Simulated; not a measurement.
This input was run:

```yaml
crystal:
  lattice:
    - [0.0, 4.71625711, 7.3627753715]
    - [2.3595806657, 0.0, 7.3627753715]
    - [2.3595806657, 4.71625711, 0.0]
  atoms:
    - { symbol: Si, position: [0.93676892, 0.93676892, 0.56323108] }
    - { symbol: Si, position: [0.68676892, 0.68676892, 0.31323108] }
    - { symbol: Si, position: [0.31323108, 0.31323108, 0.68676892] }
    - { symbol: Si, position: [0.56323108, 0.56323108, 0.93676892] }
    - { symbol: O, position: [0.0634396, 0.4365604, 0.0634396] }
    - { symbol: O, position: [0.4365604, 0.0634396, 0.4365604] }
    - { symbol: O, position: [0.8134396, 0.1865604, 0.8134396] }
    - { symbol: O, position: [0.1865604, 0.8134396, 0.1865604] }
    - { symbol: O, position: [0.125, 0.625, 0.625] }
    - { symbol: O, position: [0.625, 0.625, 0.625] }
    - { symbol: O, position: [0.625, 0.625, 0.125] }
    - { symbol: O, position: [0.625, 0.125, 0.625] }
hamiltonian:
  xc: pbesol
  pseudopotentials: { kind: paw }
kpoints:
  mp_grid: { grid: [7, 7, 7] }
  band_path:
    path:
      - [[0.0, 0.0, 0.0], [0.5, 0.0, 0.5], [1.0, 0.5, 0.5], [0.5, 0.5, 0.0], [0.0, 0.0, 0.0], [0.0, 0.3382529499, 0.3382529499], [0.5, 0.2130989552, 0.7130989552], [0.5, 0.0, 0.5]]
      - [[1.0, 0.5, 0.5], [1.0, 0.6617470501, 0.6617470501]]
      - [[0.0, 0.3382529499, 0.3382529499], [0.5, 0.7869010448, 0.2869010448], [0.5, 0.5, 0.0]]
      - [[0.5, 0.5, 0.5], [0.0, 0.0, 0.0]]
    npoints: 10
scf:
  occupations: { method: fermi_dirac, width: 0.05 }
  n_extra_bands: 30
output:
  forces: true
  stress: true
  eigenvalues: true
  fatbands: true
  write_density: true
  write_potential: true
  elf: true
  volumetric_format: npy
```

System: SiO₂, space group Fddd (No. 70), 12 atoms in the primitive cell.

Level of theory: PBEsol, built-in PAW, no spin polarisation, no spin-orbit coupling, 7×7×7 k mesh, 420 eV cutoff, Fermi-Dirac smearing of 0.05 eV.

What will the band structure look like? The path is Γ–Y–T–Z–Γ–X–A1–Y|T–X1|X–A–Z|L–Γ.

An insulator. The gap along this path is 5.69 eV and direct: both edges lie at Γ. The top valence level at Γ is a single band, not degenerate (spin aside). The next level lies only 0.04 eV lower. The top valence band spans 0.4 eV and the lowest conduction band 3.0 eV. The direct gaps are 8.25 eV at T, 7.01 eV at Z and 8.10 eV at Y.

The PAW data sets were made with another functional. LDA, GGA and most meta-GGA functionals understate gaps. The usual form of SiO2 is α-quartz. In reduced coordinates of the cell that was run, Y is (0.5, 0, 0.5), T is (1, 0.5, 0.5), Z is (0.5, 0.5, 0), X is (0, 0.338, 0.338), A1 is (0.5, 0.213, 0.713), X1 is (1, 0.662, 0.662), A is (0.5, 0.787, 0.287) and L is (0.5, 0.5, 0.5).

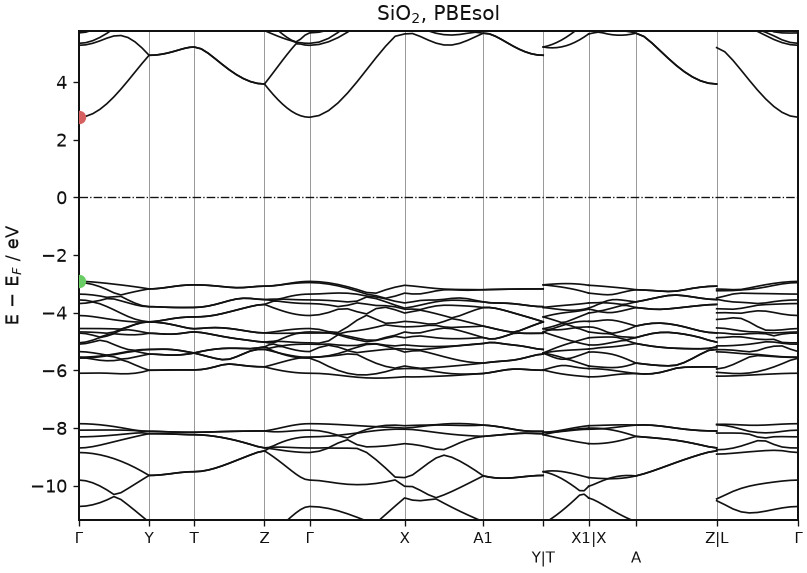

Band structure. Energies are counted from the Fermi level.

Cost: the PBEsol band structure behind this (12 atoms in its input) needed 30 s of wall time on 4 threads of Arm Neoverse V2, with a peak memory of 1.1 GiB. The command was `dft run input.yaml --threads 4 --pin off --max-ram 11264MiB --backend cpu --events-out ev --progress --plain --runs-dir out`. The host was shared, and the program was a development build.
